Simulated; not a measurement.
SiO₂: single-point calculation

The run: single-point calculation of SiO₂ (P1, 9 atoms in the cell). Method and program: DFT r2SCAN, scalar-relativistic, plane waves, PAW, no spin polarisation.

The structure derives from an entry of the Crystallography Open Database. It belongs to a series of runs on one base structure; here: all atoms moved at random (sigma 0.15 A a component), cell strained at random (sigma 0.05). Figures and captions count atoms from 1; the log counts them from 0 in places.

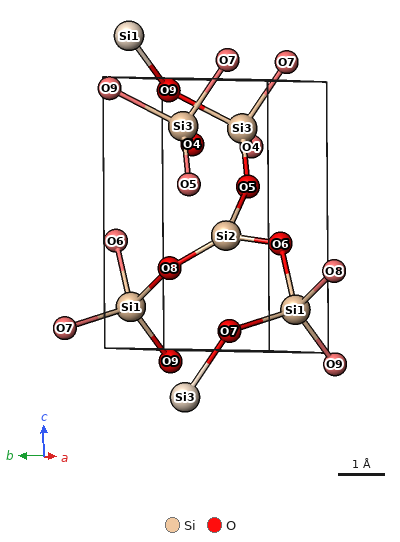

The structure (ball-and-stick view of the cell of the calculation, seen at an oblique angle; neighbours outside the cell are drawn fainter; atoms are numbered from 1 in the order of the input). An atom can appear more than once, as a periodic image. Near neighbours in the periodic cell (some may lie outside the picture): Si has 4 O at 1.53 to 1.87 Å; Si has 3 O at 1.25 to 1.81 Å; O has 1 Si at 1.53 Å; O has 2 Si at 1.25 to 1.87 Å.

**Input**
```yaml
crystal:
  lattice:
    - [3.9015639715, -2.6082959001, -0.0675206284]
    - [3.8761179645, 2.564221586, 0.0195068511]
    - [-0.0305080795, 0.0957807369, 5.9627918642]
  atoms:
    - { symbol: Si, position: [0.4801955627, 0.0120423339, 0.1555938265] }
    - { symbol: Si, position: [0.5229427697, 0.4453713872, 0.4248996124] }
    - { symbol: Si, position: [1.000970235, 0.5146408332, 0.8233522821] }
    - { symbol: O, position: [0.2917232341, 0.5635329962, 0.7583083254] }
    - { symbol: O, position: [0.8445181597, 0.4261673486, 0.6086109554] }
    - { symbol: O, position: [0.6374717547, 0.1561183141, 0.3995976184] }
    - { symbol: O, position: [0.0724175109, 0.2675054218, 0.071229138] }
    - { symbol: O, position: [0.4063387381, 0.748404912, 0.3006023473] }
    - { symbol: O, position: [0.7424720352, 0.8671664528, 0.9578058945] }
basis:
  ecutwfc: 500
kpoints:
  mp_grid: { grid: [6, 6, 4] }
hamiltonian:
  xc: r2scan
scf:
  occupations: { method: gaussian, width: 0.05 }
output:
  forces: true
  stress: true
  eigenvalues: true
  write_density: true
  write_potential: true
  elf: true
  volumetric_format: npy
```

Machine: 2 threads of Arm Neoverse V2, 24 GiB of memory available, shared host.

Launch command:
```bash
dft run input.yaml --threads 2 --pin off --max-ram 5120MiB --backend cpu --events-out ev --progress --plain --runs-dir out
```

**What the program printed**
```
Engine: dft, aarch64-unknown-linux-gnu
Pseudopotentials: kind: paw
Pseudopotential: Si, paw, valence charge 4, recommended cutoff 500 eV (meta_gga), Si.paw
Pseudopotential: O, paw, valence charge 6, recommended cutoff 500 eV (meta_gga), O.paw
Functional definition: r2SCAN
  parameter k0 = 0.174
  parameter k1 = 0.065
  parameter a1 = 4.9479
  exchange = r2scan_x(k0 = k0, k1 = k1, a1 = a1)
  correlation = r2scan_c
Crystal: 9 atoms, lattice volume = 119.903 Å³
Basis set: ecut = 500 eV, 3049 PW (Γ), exchange–correlation on 144×144×180 points (64 copies of the dense FFT grid, shifted against one another)
Bands: 33, of which v1, the nominal top of the filled ones, is band 24 counted from 1 (23 counted from 0)
Symmetry: 1 space group operations
Space group: P1 (ITA 1), of the structure as read, at distance tolerance 4.9e-5 Å
k-points: 76 of 144 (time reversal used)
Non-local potential: Si, projectors of the file, l = 0: 2, l = 1: 2, l = 2: 2
Non-local potential: O, projectors of the file, l = 0: 2, l = 1: 2, l = 2: 1
PAW form: soft (Blöchl's): semilocal exchange-correlation on the pseudo side does not see the compensation charge
PAW frozen core: Si, regenerated for the run's functional (the file was generated under x = pbe(κ = 0.804, μ = 0.2195149727645171), c = pbe(β = 0.06672455060314922))
PAW frozen core: O, regenerated for the run's functional (the file was generated under x = pbe(κ = 0.804, μ = 0.2195149727645171), c = pbe(β = 0.06672455060314922))
PAW one-centre angular grid: Si, 302 points (default); XC on 160 Gauss nodes
PAW one-centre angular grid: O, 302 points (default); XC on 160 Gauss nodes
Initial density: superposition of atomic densities (neutral atoms: chi_scale 0, normalization atom), corrected by the library's trained network
Initial wavefunctions: pseudopotential atomic-orbital guess
Functional: x = r2scan, c = r2scan; τ floored in thin density (d = 2e-4 eV/Å³)
SCF iter   1: F=—  HF=-5328.943187 eV  |F-HF|=—  |Δ(HF+E_count)|=         —  Δρ=9.05e-3  dr2=1.14e-1  dr2_τ=8.91e-1  ethr=1.77e-3  ⟨swp⟩=6.7  Hψ=14243  notcnv=0  defer=138
preconditioner: auto → Resta (q_TF=auto, 2.342 Å⁻¹)  ε∞=3.1  [insulator: Δε(μ)=3.261 eV  Ē_g=16.196 eV  σ=0.050 eV  W_gap=1.00  n_scr=22 (ndim 8)  ℏωp=23.5 eV  f_vac=0.095  D(μ)=0.00/eV (n_scr^D=0)  ε∞_Penn≈3.1]
SCF iter   2: F=—  HF=-5329.118666 eV  |F-HF|=—  |Δ(HF+E_count)|=   1.75e-1  Δρ=5.48e-3  dr2=2.75e-2  dr2_τ=2.40e-3  ethr=2.37e-4  ⟨swp⟩=3.0  Hψ=5823  notcnv=0  defer=240
SCF iter   3: F=—  HF=-5329.115675 eV  |F-HF|=—  |Δ(HF+E_count)|=   2.99e-3  Δρ=1.84e-3  dr2=4.01e-3  dr2_τ=6.10e-4  ethr=5.74e-5  ⟨swp⟩=2.1  Hψ=4030  notcnv=0  defer=240
SCF iter   4: F=—  HF=-5329.115146 eV  |F-HF|=—  |Δ(HF+E_count)|=   5.28e-4  Δρ=6.18e-4  dr2=3.29e-4  dr2_τ=7.60e-5  ethr=8.36e-6  ⟨swp⟩=2.0  Hψ=3712  notcnv=0  defer=240
SCF iter   5: F=—  HF=-5329.115142 eV  |F-HF|=—  |Δ(HF+E_count)|=   4.43e-6  Δρ=2.03e-4  dr2=4.00e-5  dr2_τ=3.94e-6  ethr=6.86e-7  ⟨swp⟩=2.0  Hψ=3712  notcnv=0  defer=240
SCF iter   6: F=—  HF=-5329.115165 eV  |F-HF|=—  |Δ(HF+E_count)|=   2.31e-5  Δρ=8.86e-5  dr2=8.50e-6  dr2_τ=1.08e-6  ethr=8.34e-8  ⟨swp⟩=2.0  Hψ=3686  notcnv=0  defer=240
SCF iter   7: F=—  HF=-5329.115166 eV  |F-HF|=—  |Δ(HF+E_count)|=   8.28e-7  Δρ=2.45e-5  dr2=7.78e-7  dr2_τ=7.44e-8  ethr=1.77e-8  ⟨swp⟩=2.0  Hψ=3547  notcnv=0  defer=240
SCF iter   8: F=—  HF=-5329.115166 eV  |F-HF|=—  |Δ(HF+E_count)|=   4.03e-7  Δρ=1.25e-5  dr2=1.83e-7  dr2_τ=1.86e-8  ethr=1.62e-9  ⟨swp⟩=2.1  Hψ=3988  notcnv=0  defer=240
SCF iter   9: F=-5329.115166 eV  HF=-5329.115166 eV  |F-HF|=6.17e-9  |Δ(HF+E_count)|=   1.34e-8  Δρ=4.56e-6  dr2=2.20e-8  dr2_τ=2.94e-9  ethr=2.08e-10  ⟨swp⟩=16.9  Hψ=19598  notcnv=0
SCF 1 converged in 9 iterations: F = -5329.115166 eV  dr2 = 2.20e-8
  greatest PAW one-centre occupation: 0.910 electrons in one spin orbital (limit 2), on the O atom at site 5 (counted from 0), in its partial waves of l = 0
SCF converged after 9 iterations
Free energy (F): -5329.115166 eV
Harris-Foulkes:  -5329.115166 eV  (|F-HF|=6.17e-9)
Internal energy: -5329.115166 eV  (E = F + TS)
E sigma→0 (E₀):  -5329.115166 eV
Fermi energy:    4.168872 eV
--- Per-component energies (eV) ---
  E_band       = -247.861582
  E_kinetic    = 1203.081207
  E_local      = -2934.751359  (includes V_loc(G=0)·N_el)
  E_nonlocal   = 359.078589
  E_hartree    = 1050.344545
  E_xc         = -596.731287
  E_vxc        = -790.029693  (∫ρ·V_xc dr)
  E_paw        = -2523.799637  (= ΣΔE_a)
  E_vpaw       = -235.969849  (= ΣTr[D̂ρ^β])
  E_aug_tail   = 0.006322  (compensation charges beyond the density's cutoff)
  E_vtau       = 50.030714  (kinetic-family band-sum trace: ∫τ·v_τ [+ j·A + Jᵃ·Aᵃ] dr)
  E_ewald      = -1885.922602
  E_core_change = -0.420944  (= ΣΔE_core)
  E_smearing   = -0.000000  (= −TS)
  E_closure    = -0.000000  (closes the sum)
  Σ components = -5329.115166   (vs F -5329.115166, Δ=0.00e0)
--- Forces (eV/Å), atoms counted from 1 ---
  atom   1  Si    -1.21157502     0.26164759    -2.51612404
  atom   2  Si    20.99942690    24.56341188    15.38837412
  atom   3  Si    -2.14629021     2.31369176     2.81656484
  atom   4  O      2.34297511    -1.80736867    -2.69719427
  atom   5  O     -0.45240046     1.43476541    -0.91429327
  atom   6  O    -22.89046525   -27.74247815    -9.94745378
  atom   7  O      2.96061301    -3.08067020    -0.66048326
  atom   8  O      1.74109887     3.22963310    -3.12358977
  atom   9  O     -1.34335245     0.82743185     1.65424677
  max |Σ_I F_I| component: 6.46e-5 eV/Å
--- Stress (GPa, compression-positive) ---
       22.406299      36.508113       1.470796
       36.508125      23.862462       3.351065
        1.470806       3.351068     -23.303235
  P = ⅓ Tr σ = 7.6552 GPa (76.552 kbar)
--- Band table (eV; the first three rows and the last of 76) ---
  k-point 0: bands = ["-20.4737", "-18.7222", "-16.5362", "-15.7567", "-15.3768", "-14.6498", "-7.4500", "-5.1184", "-4.6466", "-3.5431", "-3.3895", "-2.4424", "-2.3611", "-1.2417", "-1.1232", "-0.6704", "-0.3683", "0.4008", "0.9492", "1.1275", "1.5129", "1.5691", "2.0192", "2.4937", "5.7170", "8.6741", "10.0316", "10.9117", "11.4706", "12.3186", "12.4853", "13.0578", "13.3584"]
  k-point 1: bands = ["-20.4705", "-18.7221", "-16.5896", "-15.6961", "-15.3761", "-14.6522", "-7.5545", "-5.1785", "-4.3289", "-3.5929", "-3.3065", "-2.5741", "-2.2970", "-1.3277", "-1.1805", "-0.5744", "-0.3134", "0.3071", "0.7848", "1.1272", "1.3865", "1.6304", "2.0462", "2.5204", "6.1443", "8.3894", "10.1068", "10.8486", "11.5553", "11.9917", "12.4675", "13.0308", "13.3398"]
  k-point 2: bands = ["-20.4674", "-18.7220", "-16.6368", "-15.6416", "-15.3752", "-14.6548", "-7.6495", "-5.2095", "-4.0372", "-3.6281", "-3.0759", "-2.8511", "-2.2721", "-1.4169", "-1.1850", "-0.5311", "-0.2516", "0.1654", "0.6903", "1.1650", "1.2887", "1.6401", "2.0679", "2.5358", "6.6893", "7.9768", "10.2138", "10.9961", "11.2176", "11.7905", "12.6273", "12.9249", "13.4398"]
  k-point 75: bands = ["-20.2427", "-19.0174", "-16.3838", "-15.6123", "-15.4800", "-14.9415", "-7.0587", "-5.7685", "-4.4749", "-3.5148", "-2.9854", "-2.5246", "-2.0636", "-1.7436", "-1.1791", "-1.1377", "0.2808", "0.3533", "0.8947", "1.0211", "1.3537", "1.6942", "2.2396", "2.4229", "7.5139", "7.9499", "10.5187", "11.0373", "11.4922", "11.7676", "12.2884", "12.9087", "13.3633"]
```

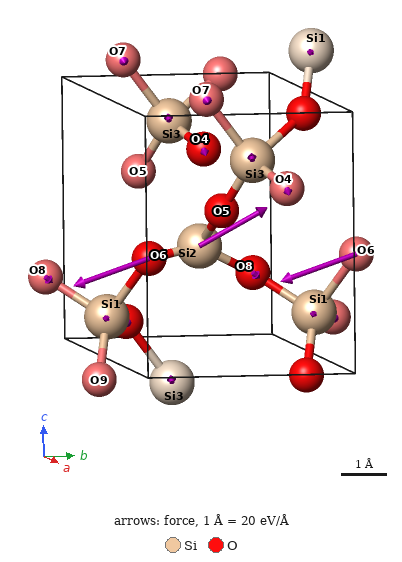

Forces on the atoms as pink arrows (ball-and-stick view of the cell of the calculation, seen slightly off an axis; neighbours outside the cell are drawn fainter; atoms are numbered from 1 in the order of the input); the smallest are left out. The largest act on O6 (37.32 eV/Å); Si2 (35.79 eV/Å). The geometry is not a stationary point of this energy.

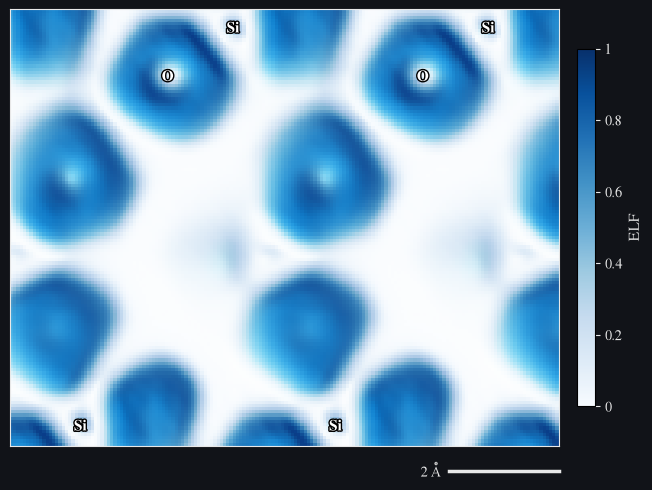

Electron localisation function on the (011̄) plane of the conventional cell. The fields are those of the smooth PAW valence density.

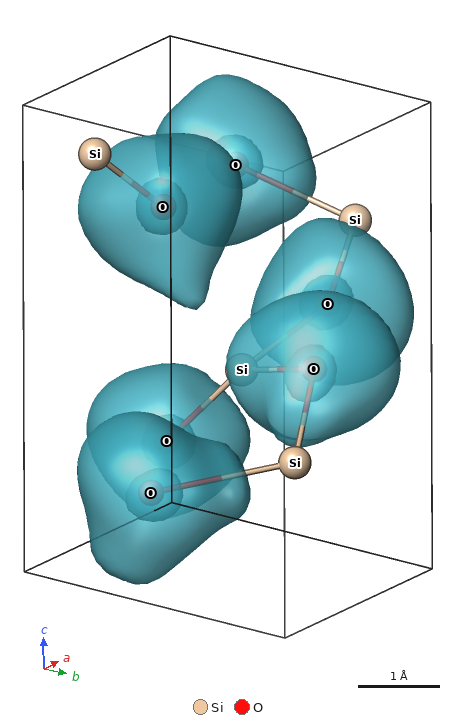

Isosurface of the electron localisation function at 0.65 (cyan), seen at an oblique angle. Only the valence region is drawn (cores and ρ < 0.01 e/Å³ removed). Sticks mark near contacts. The outline is the cell set on symmetry axes.

**Summary**

```tsv
quantity	value
outcome	converged
space group (tolerance 0.01 Å)	P1 (1)
electrons treated	48
free energy	−5329.1152 eV
Fermi energy	4.169 eV
gap on the k-point mesh	3.10 eV
pressure	7.66 GPa
largest force (length of the vector)	37.317 eV/Å
wall time	51 s (CPU time 1.7 min)
peak memory	0.68 GiB
```
